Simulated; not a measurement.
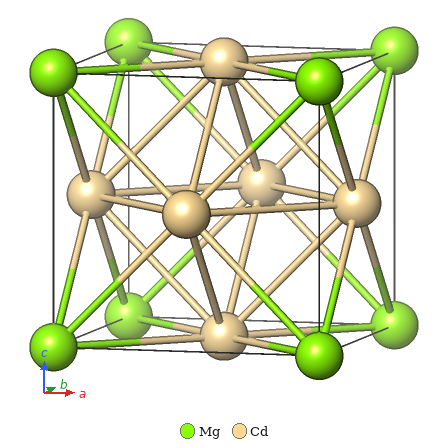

System: MgCd₃, space group Pm-3m (No. 221). The picture shows the conventional cell.

Structure:
```xyz
4
Lattice="4.3970 0.0000 0.0000 0.0000 4.3970 0.0000 0.0000 0.0000 4.3970" Properties=species:S:1:pos:R:3 pbc="T T T"
Mg    0.0000    0.0000    0.0000
Cd    2.1985    2.1985    0.0000
Cd    2.1985    0.0000    2.1985
Cd    0.0000    2.1985    2.1985
```

Computed with an electronic-structure code: third-order Birch-Murnaghan fit to density functional energies at scaled volumes of the given relaxed cell, shape and atoms relaxed at each volume (as far as symmetry leaves them free); energies count from the fitted minimum; plane waves with PAW datasets, Γ-centred k mesh. Level: r2SCAN, no spin polarisation.

wave cutoff 500 eV; k mesh 10×10×10; occupations Gaussian; smearing width 0.1 eV.

Describe the result: the energy above the minimum and pressure against volume. The volume takes the values 19.978, 20.615, 21.253, 21.891, 22.528 Å³/atom.

A third-order Birch–Murnaghan fit gives V0 = 21.25 Å³/atom, B0 = 53.8 GPa and B′ = 4.9. The energy above the minimum is 14.4 meV/atom at volume 19.978 Å³/atom and 11.5 meV/atom at 22.528 Å³/atom; the lowest computed point is at volume 21.253 Å³/atom (0.0 meV/atom). The pressure falls from 3.85 GPa at volume 19.978 Å³/atom to −2.72 GPa at 22.528 Å³/atom, and changes sign near 21.25 Å³/atom. The solid is metallic at every point.

```csv
volume (Å³/atom),energy above the minimum (meV/atom),pressure (GPa)
19.978,14.4,3.85
20.615,3.4,1.75
21.253,0.0,-0.02
21.891,3.1,-1.49
22.528,11.5,-2.72
```

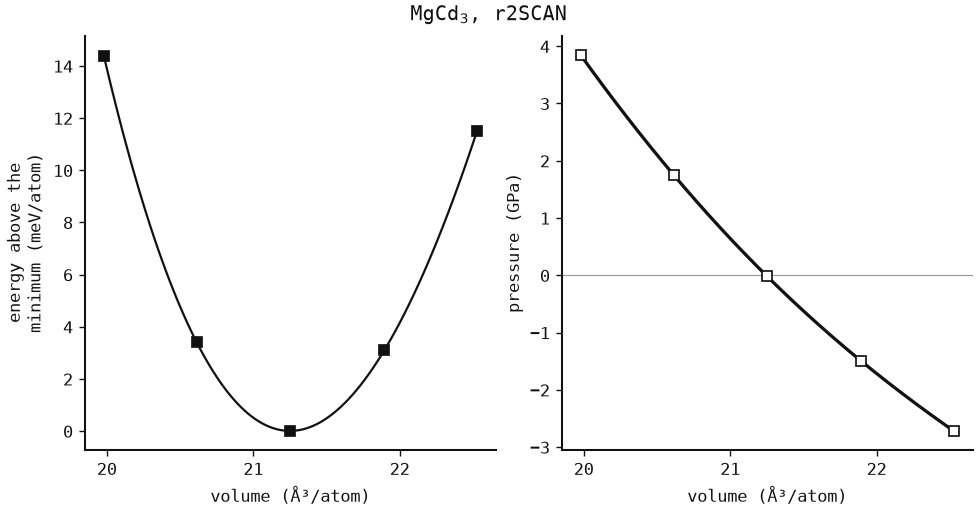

Wall time of the runs with 4 atoms in the input, where recorded: r2SCAN single point (4 runs), 21 to 36 s each; r2SCAN cell relaxation, 79 s. They ran on one thread of Arm Neoverse V1. Launch command: `dft run input.yaml --threads 1 --pin off --max-ram 2560MiB --backend cpu --events-out ev --progress --plain --runs-dir out`. The times give a sense of scale, and aren't a controlled comparison. The hosts were shared with other jobs. The program was a development build.
